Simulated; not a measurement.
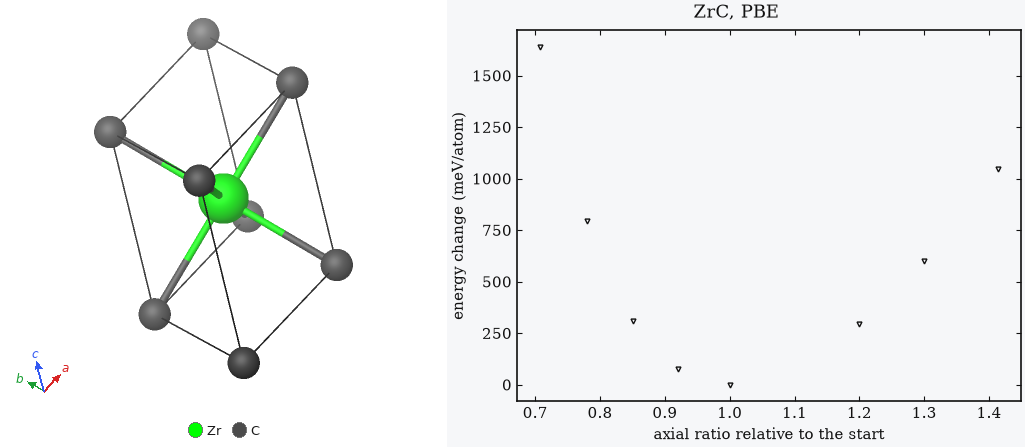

The picture above shows the energy change against relative axial ratio for ZrC, space group Fm-3m (No. 225). The cell is drawn beside the plot.

Starting cell:
```
CELL_PARAMETERS angstrom
0.00000 2.35021 2.35021
2.35021 0.00000 2.35021
2.35021 2.35021 0.00000
ATOMIC_POSITIONS crystal
Zr 0.50000 0.50000 0.50000
C 0.00000 0.00000 0.00000
```

Computed with an electronic-structure code: deformation of a crystal at fixed volume, lengths along the axis scaled against those across it, fractional coordinates fixed, by plane-wave density functional theory with PAW datasets, free energies less that of the undisturbed cell, pressure positive in compression; scalar-relativistic. Level: PBE, no spin polarisation.

```tsv
setting	value
wave cutoff	420 eV
k mesh	20×20×20
occupations	Gaussian
smearing width	0.15 eV
k shift	(0, 0, 0) (mesh steps)
start	as given
path	tetragonal
axis direction	(0, 0, 1) (Cartesian unit vector)
```

From this curve and the settings, what does the calculation give for the pressure at the same points?

The pressure goes from 45.2 GPa at relative axial ratio 0.707 to 47.7 GPa at 1.414, not monotonically, with a low of 1.2 GPa at 1.000.

```
axial ratio relative to the start  pressure (GPa)
                            0.707            45.2
                            0.780            26.6
                            0.850            12.6
                            0.920             4.2
                            1.000             1.2
                            1.200            14.9
                            1.300            28.9
                            1.414            47.7
```

Limits of the calculation: reference crystal is not relaxed.

Cost: 7 of the runs behind this (PBE single point; inputs of 2 atoms) needed 3.7 to 13 s of wall time each (median 9.2 s), on one thread of Arm Neoverse V2. Launch command: `dft run input.yaml --threads 1 --pin off --max-ram 2560MiB --backend cpu --events-out ev --progress --plain --runs-dir out`. The hosts were shared, so the times are rough. The program was a development build.
